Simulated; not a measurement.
Given this structure:

```xyz
2
Lattice="3.3080 0.0000 0.0000 -1.6540 2.8648 0.0000 0.0000 0.0000 4.8610" Properties=species:S:1:pos:R:3 pbc="T T T"
Zr    1.6540    0.9549    3.6458
Zr    0.0000    1.9099    1.2153
```

**Summarise the structure in words.**

The element is zirconium. The lattice is primitive hexagonal and the space group P6_3/mmc (No. 194). Type of structure: hexagonal close-packed (Mg type). The cell holds two atoms. About every Zr there are twelve Zr in a distorted anticuboctahedral arrangement at 3.09 to 3.31 Å. The bonds build a three-dimensional framework.

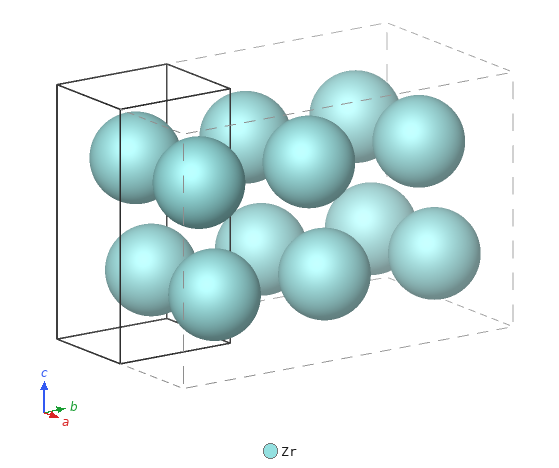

View slightly off an axis, drawn as a spheres-only model. The conventional unit cell (solid box) is repeated to 2×3×1 cells. Colours: zirconium light teal.

Origin of the cell: a structure based on an entry of the Materials Project. The cell was then strained or its atoms displaced on purpose. It was the input of a calculation with the program.

At this level of theory the cell isn't at rest (stretched, at -5 GPa), so its distances can differ from those at equilibrium, the more so the softer the solid.

The LDA single point behind this (8 atoms in its input) took 3.4 s of wall time on 8 threads of Intel Xeon at 2.7 GHz, with a peak memory of 0.93 GiB. Launch command: `dft run input.yaml --threads 8 --pin off --max-ram 20480MiB --backend cpu --events-out ev --progress --plain --runs-dir out`. The host was shared, and the program was a development build.
